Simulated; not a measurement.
GeS2, space group I-42d (No. 122), a = 5.793 Å, b = 5.793 Å, c = 9.109 Å, α = 90.00°, β = 90.00°, γ = 90.00°

```
site  Wyckoff       x       y       z
  Ge       4a  0.0000  0.0000  0.0000
   S       8d  0.2239  0.2500  0.1250
```

Origin: a calculation's input that goes back to an entry of the Crystallography Open Database (an earlier step may have relaxed or displaced it).

> Describe the coordination of Ge.

GeS4: a slightly distorted tetrahedron (coordination number 4, S = 0.73; next best see-saw, S = 6.9). Bonds: 4 × Ge–S 2.25 Å. The next neighbour, not counted, lies at 3.68 Å.

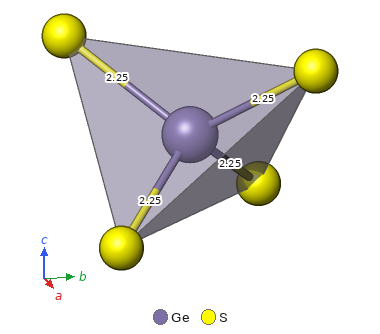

The polyhedron about Ge. Shape measures S are computed against regular polyhedra or, for capped shapes, the nearer of the equal-edge and equal-bond forms.

Time and hardware: the PBE single point behind this (6 atoms in its input) took 2.8 min (wall time) on one thread of Arm Neoverse V1. The host was shared with other jobs. The program was a development build.
